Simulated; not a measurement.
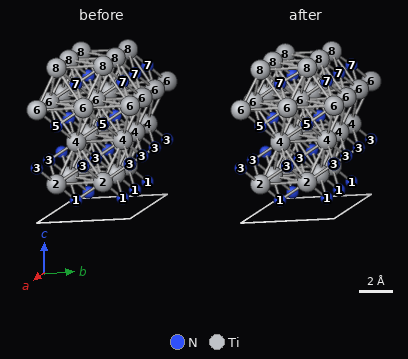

The structure of a slab of composition TiN (cut from the Fm-3m phase) before (left) and after (right) a constrained relaxation, at one scale.

A ball-and-stick model of the 3 × 2 repeat of the cell, outlined in the plane, without the vacuum, seen slightly off an axis.

Case: clean slab, lower half held. The slab is the (1 1 1) face of TiN. 4 atoms are held fixed.

Method: DFT PBEsol, scalar-relativistic, plane waves, PAW. Set-up: plane-wave cutoff 420 eV; k-point mesh 12 × 12 × 1; occupations gaussian; smearing width 0.1 eV; no spin polarisation; dipole correction; atoms relaxed in a fixed cell; force threshold 0.03 eV/Å; at most 70 steps.

Q: Describe what moved and what it gained.

A: Ti8 moves most: 0.12 Å along the normal (−c). Largest moves by element: Ti 0.12 Å, N 0.04 Å. The lattice vectors keep their values. Near-neighbour distances that change, for instance: Ti6–Ti8 2.973 → 2.870 Å, N7–Ti8 2.102 → 2.017 Å, Ti6–N7 2.102 → 2.118 Å, N5–Ti6 2.102 → 2.112 Å. Among the angles between lasting bonds that change: Ti8–N7–Ti8 90.0° → 95.0°, Ti6–N7–Ti8 180.0° → 175.8°, Ti6–N7–Ti8 90.0° → 87.9°. After 5 geometry steps the energy has fallen by 0.112 eV per cell of the calculation. Largest force component left free by the constraints: 1.4 eV/Å at the start, 0.0011 eV/Å at the end. Cost: 24 s on 2 threads of Intel(R) Xeon(R) 6975P-C (Granite Rapids), on a shared host, peak memory 0.52 GiB.
